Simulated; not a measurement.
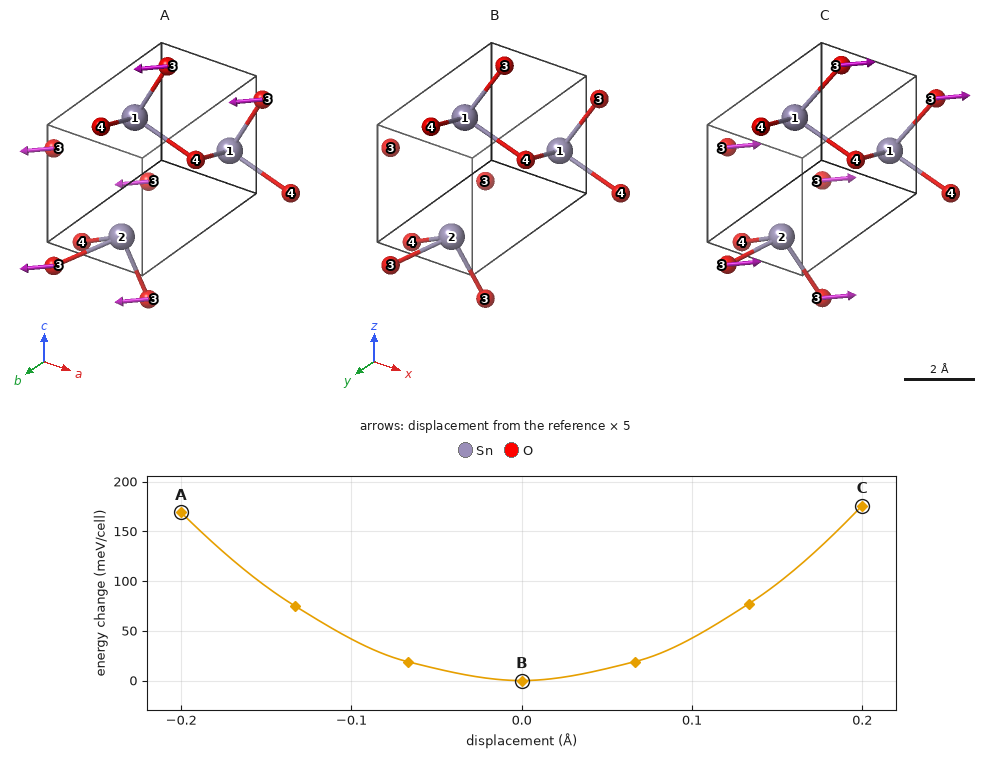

Solid SnO (Pmn2_1): O3 (one in each cell of 4 atoms) is moved along Cartesian [1 -1 0], all else fixed. The lettered frames are marked on the plot. Style: ball-and-stick. Shown: the cell of the calculation, from a free direction. Purple arrows: displacements from the reference.

Computed with DFT PBEsol, scalar-relativistic, plane waves, PAW. Settings: plane-wave cutoff 420 eV; k-point mesh 8 × 6 × 8; occupations gaussian; smearing width 0.05 eV; no spin polarisation. Energies (free energies at the smearing named) are counted from the relaxed crystal.

### Describe the profile.

Of the computed points the lowest is at the displacement 0.00 Å, 0.0 meV/cell. A fit over the points gives a curvature at zero of about 8.6 eV/Å². The well is nearly symmetric. At the highest point the shortest interatomic distance is 1.99 Å, against 2.13 Å in the reference. The distortion takes the space group from Pmn2_1 to P1.

Timing: 7 of the runs behind this (PBEsol single point; inputs of 4 atoms) needed 11 to 23 s of wall time each (median 22 s), on one thread (processor not recorded). The program was a development build.
